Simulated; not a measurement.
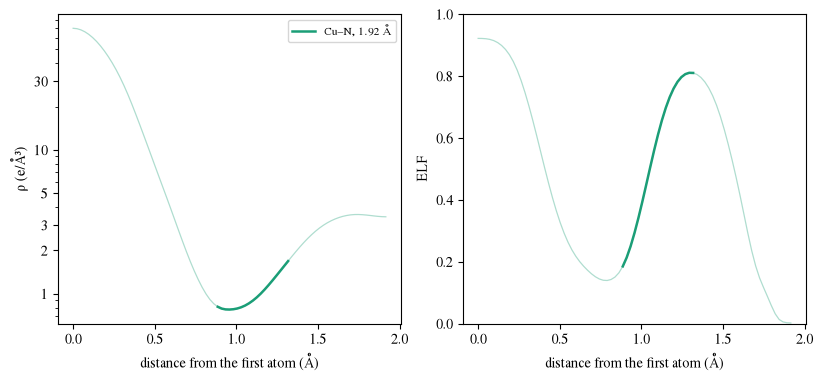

The picture shows: Cu3N. Valence electron density and ELF along straight lines between neighbouring atoms. Thin, pale parts lie inside the atomic spheres.

Space group Pm-3m; computed pressure about −11 GPa in this cell.

All numbers below come from Kohn-Sham DFT of a periodic cell, LDA, built-in PAW.

Core electrons are frozen (PAW), and the valence fields are smoothed inside the atomic spheres.

```cif
data_structure
_symmetry_space_group_name_H-M 'P 1'
_symmetry_Int_Tables_number 1
_cell_length_a 3.8322
_cell_length_b 3.8322
_cell_length_c 3.8322
_cell_angle_alpha 90.000
_cell_angle_beta 90.000
_cell_angle_gamma 90.000
_cell_volume 56.28
loop_
_atom_site_label
_atom_site_type_symbol
_atom_site_fract_x
_atom_site_fract_y
_atom_site_fract_z
_atom_site_occupancy
Cu1 Cu 0.00000 0.00000 0.50000 1
Cu2 Cu 0.00000 0.50000 0.00000 1
Cu3 Cu 0.50000 0.00000 0.00000 1
N1 N 0.00000 0.00000 0.00000 1
```

Question: What can be read from the curves?

Answer: Cu–N (1.92 Å): the density is about 0.78 e/Å³ at the midpoint; the ELF peaks at about 0.80 in the valence shell of N, 0.6 Å from its nucleus, and is about 0.30 at the midpoint.

Time and hardware: a run of the LDA single point behind this (4 atoms in its input) needed 2.8 s on one thread of Intel Xeon at 2.3 GHz, with a peak memory of 0.35 GiB. Launch command: `dft run input.yaml --threads 1 --pin off --max-ram 3584MiB --backend cpu --events-out ev --progress --plain --runs-dir out`. The host was shared, so the time is rough. The program was a development build.
